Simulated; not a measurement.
Here is a crystal structure:

```cif
data_structure
_symmetry_space_group_name_H-M 'P 1'
_symmetry_Int_Tables_number 1
_cell_length_a 3.0753
_cell_length_b 5.3266
_cell_length_c 5.0524
_cell_angle_alpha 90.000
_cell_angle_beta 92.291
_cell_angle_gamma 90.000
_cell_volume 82.70
loop_
_atom_site_label
_atom_site_type_symbol
_atom_site_fract_x
_atom_site_fract_y
_atom_site_fract_z
_atom_site_occupancy
Si1 Si 0.49821 0.16673 0.50031 1
Si2 Si 0.99821 0.33327 0.00031 1
C1 C 0.50179 0.16636 0.12469 1
C2 C 0.00179 0.33364 0.62469 1
Si3 Si 0.99821 0.66673 0.50031 1
Si4 Si 0.49821 0.83327 0.00031 1
C3 C 0.00179 0.66636 0.12469 1
C4 C 0.50179 0.83364 0.62469 1
```

What crystal do these data define?

Answer. The stoichiometry is SiC. The structure has Cc (No. 9) symmetry and a base-centred monoclinic lattice. With Z = 4, the cell contains 4 Si, 4 C. The neighbours of Si are four C in a tetrahedral arrangement at 1.87 to 1.90 Å. Around each C lie four Si in a tetrahedral arrangement at 1.87 to 1.90 Å. The bonds build a three-dimensional framework.

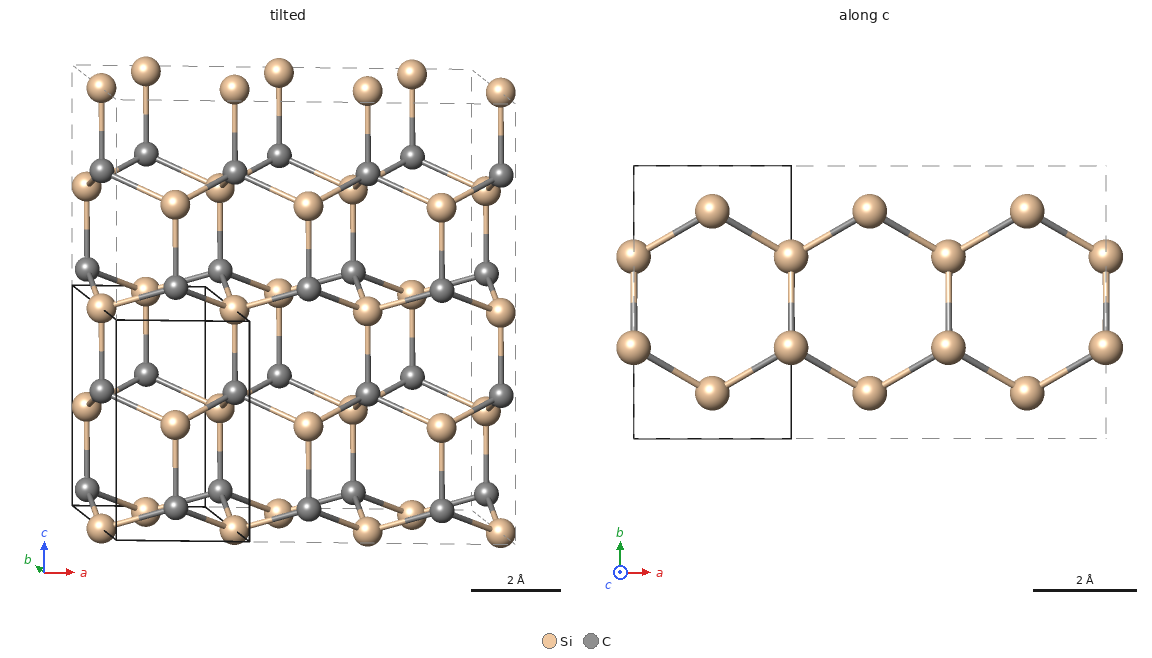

Structure drawing (ball-and-stick), viewed slightly off an axis and along the c axis. One conventional unit cell is drawn solid; the view covers 3×1×2 cells.

The initial geometry was a structure listed in the Materials Project. Later steps of the study changed the cell or its atoms. The program was used for an electronic-structure calculation on it.

The run behind this (4 atoms in its input, 2 SCF iterations) took 68 s on one thread of Intel Xeon at 2.5 GHz (Skylake/Cascade Lake), with a peak memory of 0.57 GiB. Launch command: `dft run input.yaml --threads 1 --pin off --max-ram 2560MiB --backend cpu --events-out ev --progress --plain --runs-dir out`. The host was shared, and the program was a development build.
